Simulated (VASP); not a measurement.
System: rocksalt BaO, space group Fm-3m, 2 atoms in the primitive cell. The cell is scaled uniformly. Level of theory: PBEsol, VASP PAW PBE potentials, release 64 (Ba_sv, O), no spin polarisation, no spin-orbit coupling, 8×8×8 k mesh, 520 eV cutoff; code VASP.

At 20.80 Å³/atom the lowest conduction levels at the points plotted lie 1.79 eV (X), 3.29 eV (K), 3.45 eV (Γ) and 4.52 eV (W) above the valence top at X.

Question: How does each level move from 19.55 Å³/atom to 22.04 Å³/atom?

Answer: X rises by 0.47 eV, K rises by 0.24 eV, Γ falls by 0.48 eV and W rises by 0.08 eV. Straight lines against ln V have slopes of +3.9 eV at X, +2.0 eV at K, −4.0 eV at Γ and +0.6 eV at W. The lowest is the one at X, over the whole range, so among these points the gap stays direct.

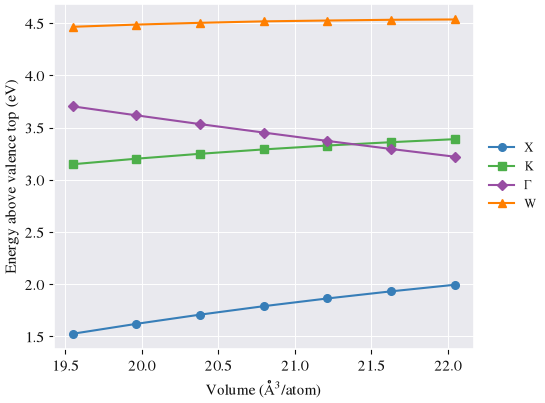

Lowest conduction level at each named k point, counted from the valence-band top at X.

```csv
volume,X (eV),K (eV),Γ (eV),W (eV)
19.55 Å³/atom,1.53,3.15,3.70,4.46
19.97 Å³/atom,1.62,3.20,3.62,4.49
20.38 Å³/atom,1.71,3.25,3.53,4.50
20.80 Å³/atom,1.79,3.29,3.45,4.52
21.21 Å³/atom,1.86,3.33,3.37,4.53
21.63 Å³/atom,1.93,3.36,3.29,4.53
22.04 Å³/atom,2.00,3.39,3.22,4.54
```

The PAW data sets were made with another functional. Spin-orbit coupling is left out, which matters for Ba. LDA, GGA and most meta-GGA functionals understate gaps.

Wall-clock times with 2 atoms in the input: PBEsol equation of state (6 runs), 26 to 36 s each; PBEsol single point, 34 s. They ran on one MPI rank of AMD EPYC 7R43 (Zen 3). Launch command: `mpirun -np 1 vasp_std > vasp.out`. This isn't a like-for-like benchmark. The hosts were shared, so the times are rough.
